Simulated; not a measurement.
**Ti: density, localisation and related maps**

Input

```
crystal:
  lattice:
    - [2.95, 0.0, 0.0]
    - [-1.475, 2.5547749412, 0.0]
    - [0.0, 0.0, 4.68]
  atoms:
    - { symbol: Ti, position: [0.6666666667, 0.3333333333, 0.75] }
    - { symbol: Ti, position: [0.3333333333, 0.6666666667, 0.25] }
hamiltonian:
  xc: pbe
  pseudopotentials: { kind: paw }
  dispersion: d4
kpoints:
  mp_grid: { grid: [10, 10, 6] }
scf:
  occupations: { method: fermi_dirac, width: 0.05 }
output:
  forces: true
  stress: true
  eigenvalues: true
  write_density: true
  write_potential: true
  elf: true
  volumetric_format: npy
relax:
  f_tol: 0.01
  max_steps: 40
  cell: { stress_tol: 0.05 }
```

Launched as:

```sh
dft run input.yaml --threads 2 --pin off --max-ram 5632MiB --backend cpu --events-out ev --progress --plain --runs-dir out
```

Below, planes, directions and counts refer to the conventional cell (a = 2.92 Å, b = 2.92 Å, c = 4.62 Å, α = 90.00°, β = 90.00°, γ = 120.00°).

The fields are those of the run's last geometry, not of the input's.

Space group P6₃/mmc.

Method: Kohn-Sham DFT of a periodic cell, PBE with D4, built-in PAW.

In a PAW calculation such maps are meaningful between the atoms, not at the nuclei.

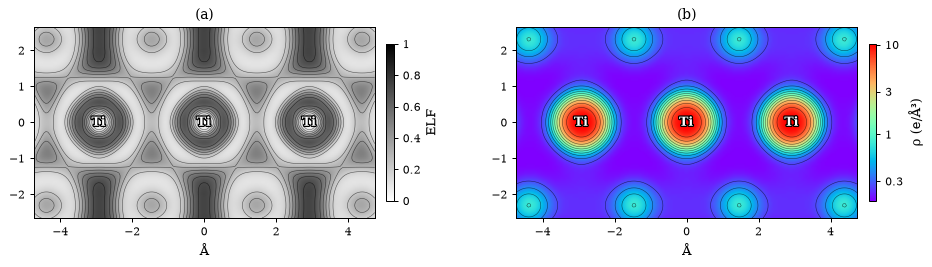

Figure 1. (a) ELF; (b) valence electron density on the (100) plane of the conventional cell.

Question: What does the map show?

Answer:
- The plane passes through Ti nuclei.
- Atoms just off the plane (Ti, 0.8 Å away) can leave unmarked features too.
- Ti–Ti (2.92 Å): the density is about 0.19 e/Å³ at the midpoint; the ELF is about 0.25 at the midpoint: no localised pair shows between them.
- Between the atoms the lowest density in this plane is 0.18 e/Å³.
- The ELF has a maximum of about 0.75 in the space between the atoms, on no atom or two-centre bond.
- The features right at Ti lie inside the PAW spheres, where the map follows smoothed inner orbitals and isn't to be read closely.

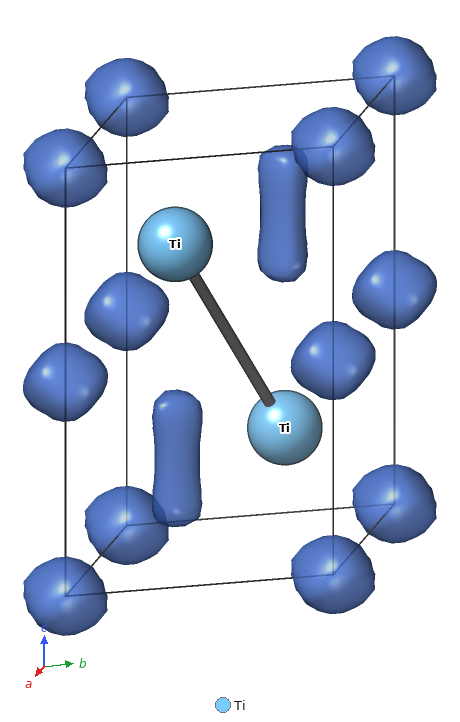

Figure 2. Isosurface of the electron localisation function at 0.65 (blue), seen at an oblique angle. Core shells and regions of very low density are left out. Sticks mark near contacts.

Question: Identify the bonds, lone pairs and shells in this picture.

Answer: The surface consists of four pockets between the atoms, centred on no nucleus (multi-centre or interstitial), counted in one cell of 2 atoms. Regions shared between cells count once. There are no localised bonds or lone pairs at this value. Profiles from the grid: Ti–Ti (2.86 Å): the ELF is about 0.20 at the midpoint (no shared electron pair shows on this line).

Question: Metal or insulator at this level of theory?

Answer: It has no gap at the Fermi level in this calculation.

The PBE+D4 cell relaxation behind this (2 atoms in its input) took 7.5 s of wall time on 2 threads of Arm Neoverse V1, with a peak memory of 0.3 GiB. The host was shared, and the program was a development build.
